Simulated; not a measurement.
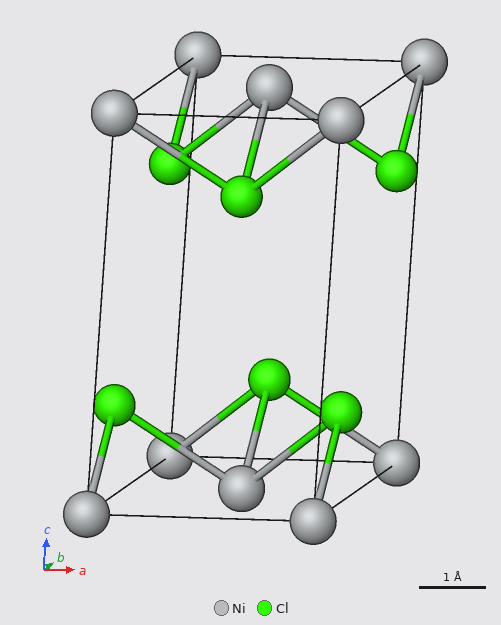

The image is a ball-and-stick drawing of a crystal, viewed slightly off an axis. Atoms at the boundary of the cell (the run's own, in a reduced setting) (the box) are drawn once for each face, edge or corner they touch.

```
CELL_PARAMETERS angstrom
1.76029 3.04891 0.00000
-5.28087 3.04891 0.00000
-1.76029 1.01631 5.86258
ATOMIC_POSITIONS crystal
Ni 0.00000 0.00000 0.00000
Ni 0.50000 0.50000 0.00000
Cl 0.00000 0.74490 0.76530
Cl 0.50000 0.24490 0.76530
Cl 0.50000 0.75510 0.23470
Cl 0.00000 0.25510 0.23470
```

Electronic-structure method: DFT, PAW plane waves, LDA. Parameters: wavefunction cutoff 420 eV, k-points about 0.36 Å⁻¹ apart, Fermi-Dirac smearing of 0.1 eV, spinor wavefunctions.

Q: What moments result, and how are they ordered?

A: In the lowest state found: ferromagnetic (within this cell). Site moments: 2 Ni +1.4 μB. The net spin moment of the whole cell is 4.0 μB, including what lies between the atoms and on sites without an arrow.

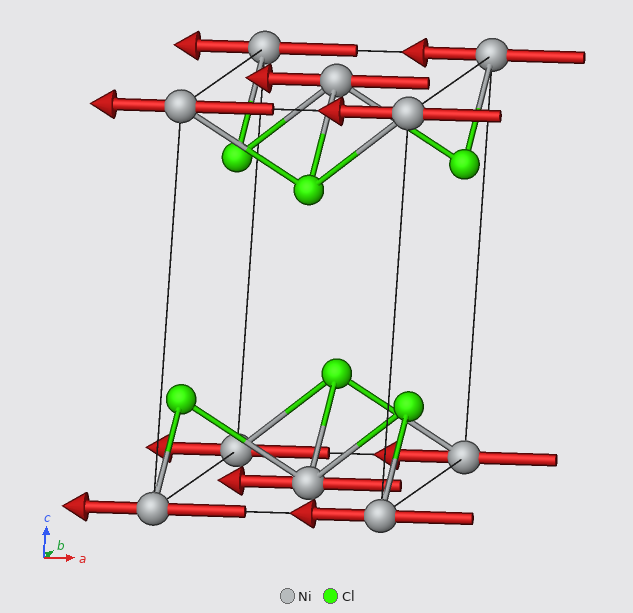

Arrows are the site magnetic moments above 0.25 μB (those induced on non-metal atoms are left out); longer means larger, in their computed directions (spin part only); red points roughly along the largest moment (counted as +), blue roughly against it and purple across it. The run used spinors without spin-orbit coupling, so the overall direction is arbitrary.

Note that this is a structure as deposited in the Crystallography Open Database, scaled to 103.3 % of the listed volume, and that it hasn't been relaxed. An electronic-structure calculation with the program was run on it.

At this level of theory the cell isn't at rest (stretched, at -9 GPa and force components up to 1.2 eV/Å), so its distances can differ from those at equilibrium, the more so the softer the solid, and its magnetic state may change on relaxation.

Time and hardware: the run behind this (6 atoms in its input) took 3.2 min on 2 threads (processor not recorded). The program was a development build.
